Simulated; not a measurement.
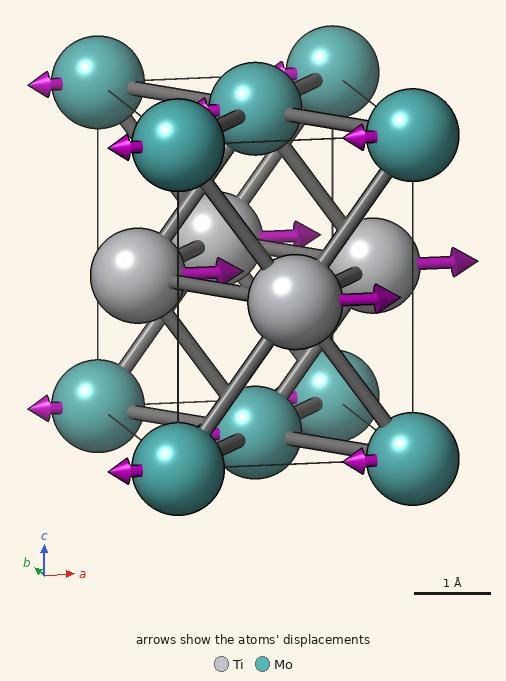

Phonons of a crystal of TiMo, space group Cmmm (No. 65), at the zone centre. The optical levels lie at 168, 218, 228 cm⁻¹. One mode is drawn. The purple arrows are the displacements of the atoms (eigenvector over the root of the mass), of arbitrary overall length and sign. The picture is a ball-and-stick view of the conventional cell (2 times the calculation's cell), seen slightly off an axis. Lengths and directions refer to the drawn axes.

Method: DFT PBE, scalar-relativistic, plane waves, PAW. (plane-wave cutoff 420 eV; k-point mesh 20 × 20 × 14; occupations fermi dirac; smearing width 0.15 eV; no spin polarisation)

The frequencies depend somewhat on the k-mesh and the smearing.

**Which of these frequencies is the drawn mode's?**

The level at 218 cm⁻¹. This is the B₃u mode, optical level 2 of 3, counted from below, infrared-active by symmetry. The Ti sublattice moves against the Mo sublattice, along a; the kinetic energy is shared as Ti 67 %, Mo 33 %. In this calculation the crystal has no gap, so free carriers would screen its infrared response.

Time and hardware: the PBE phonon run behind this took 4.9 min on one thread of Intel Xeon at 2.7 GHz, with a peak memory of 1.6 GiB. The command was `dft run input.yaml --threads 1 --pin off --max-ram 2560MiB --backend cpu --events-out ev --progress --plain --runs-dir out`. The host was shared, so the time is rough. The program was a development build.
